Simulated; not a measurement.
The coordinates of a crystal:

```
Fe Sb
1.0
     4.06000    0.00000    0.00000
    -2.03000    3.51606    0.00000
     0.00000    0.00000    5.13000
Fe Sb
2 2
Direct
  0.00000 0.00000 0.00000
  0.00000 0.00000 0.50000
  0.33333 0.66667 0.25000
  0.66667 0.33333 0.75000
```

Question: What does this file describe?

Answer: The solid is FeSb. It belongs to space group P6_3/mmc (No. 194) and has a primitive hexagonal lattice. The prototype is nickel arsenide (NiAs) type. Cell content 2 Fe, 2 Sb; Z = 2. Around each Fe lie six Sb and two Fe in a distorted cubic arrangement (2.67 Å to Sb, 2.56 Å to Fe). Sb bonds to six Fe at 2.67 Å. The bonds build a three-dimensional framework.

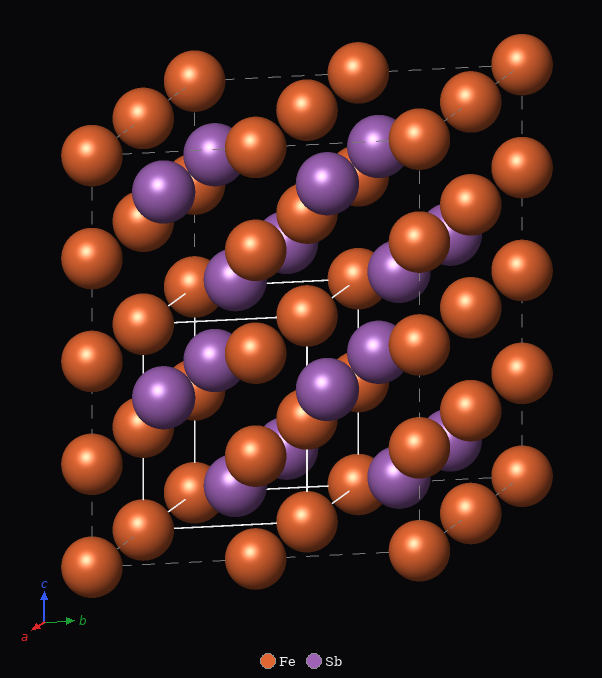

Drawn in the spheres-only manner and seen slightly off an axis. Shown are 2×2×2 repeats of the conventional unit cell, one of them outlined in solid lines.

Provenance: a structure as deposited in the Crystallography Open Database. Earlier steps of the study may have refined or changed the cell and positions. A calculation with the program used it as input.

Time and hardware: the run behind this (4 atoms in its input) took 37 s of wall time on 2 threads of Arm Neoverse V1, with a peak memory of 0.62 GiB. Command: `dft run input.yaml --threads 2 --pin off --max-ram 6144MiB --backend cpu --events-out ev --progress --plain --runs-dir out`. The host was shared, and the program was a development build.
